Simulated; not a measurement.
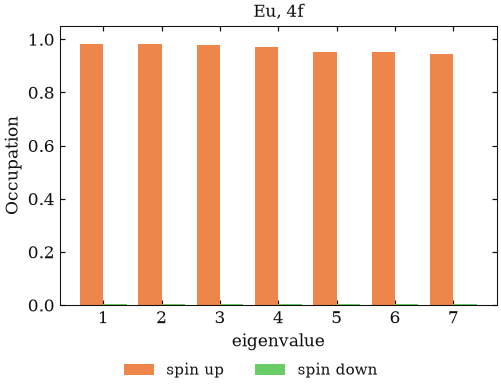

Eigenvalues of the local occupation matrix of the f shell (Löwdin-orthogonalised atomic projectors).

Input of the run:

```
crystal:
  lattice:
    - [6.45863901, 0.0, 0.0]
    - [0.0, 6.45863901, 0.0]
    - [0.0, 0.0, 6.45863901]
  atoms:
    - { symbol: Eu, position: [0.87613286, 0.37613286, 0.12386714], spin: 7.41 }
    - { symbol: Eu, position: [0.37613286, 0.12386714, 0.87613286], spin: 7.41 }
    - { symbol: Eu, position: [0.12386714, 0.87613286, 0.37613286], spin: 7.41 }
    - { symbol: Eu, position: [0.62386714, 0.62386714, 0.62386714], spin: 7.41 }
    - { symbol: Pd, position: [0.58685089, 0.08685089, 0.41314911] }
    - { symbol: Pd, position: [0.08685089, 0.41314911, 0.58685089] }
    - { symbol: Pd, position: [0.41314911, 0.58685089, 0.08685089] }
    - { symbol: Pd, position: [0.91314911, 0.91314911, 0.91314911] }
    - { symbol: Si, position: [0.16800809, 0.66800809, 0.83199191] }
    - { symbol: Si, position: [0.66800809, 0.83199191, 0.16800809] }
    - { symbol: Si, position: [0.83199191, 0.16800809, 0.66800809] }
    - { symbol: Si, position: [0.33199191, 0.33199191, 0.33199191] }
basis:
  ecutwfc: 420
kpoints:
  mp_grid: { grid: [6, 6, 6] }
hamiltonian:
  xc: pbesol
scf:
  occupations: { method: gaussian, width: 0.05 }
  lower_state_search: "off"
output:
  forces: true
  stress: true
  eigenvalues: true
  populations: true
  hubbard: { sites: [{ species: Eu, l: f }] }
  write_density: true
  write_potential: true
  elf: true
  volumetric_format: npy
magnetization:
  spin_polarized: true
relax:
  adjacent_minimum: "off"
  f_tol: 0.005
  max_steps: 80
  cell: { stress_tol: 0.05 }
```

Command:
```bash
dft run input.yaml --threads 8 --pin off --max-ram 14336MiB --backend cpu --events-out ev --progress --plain --runs-dir out
```

**How many states of the shell are filled, counting eigenvalues over 0.6?**

Counting eigenvalues over 0.6 as filled, Eu has 7 filled f states (f⁷), 7 up and 0 down; the eigenvalues sum to 6.8.

The run may have settled in a state above the lowest, so this need not be the ground state. Spin-orbit coupling is left out, which matters for Eu. Open shells can settle in several states, and this one need not be the lowest.

Cost: the PBEsol cell relaxation behind this (12 atoms in its input) took 3.7 min of wall time on 8 threads of Arm Neoverse V1, with a peak memory of 2.1 GiB. The host was shared, so the time is rough. The program was a development build.
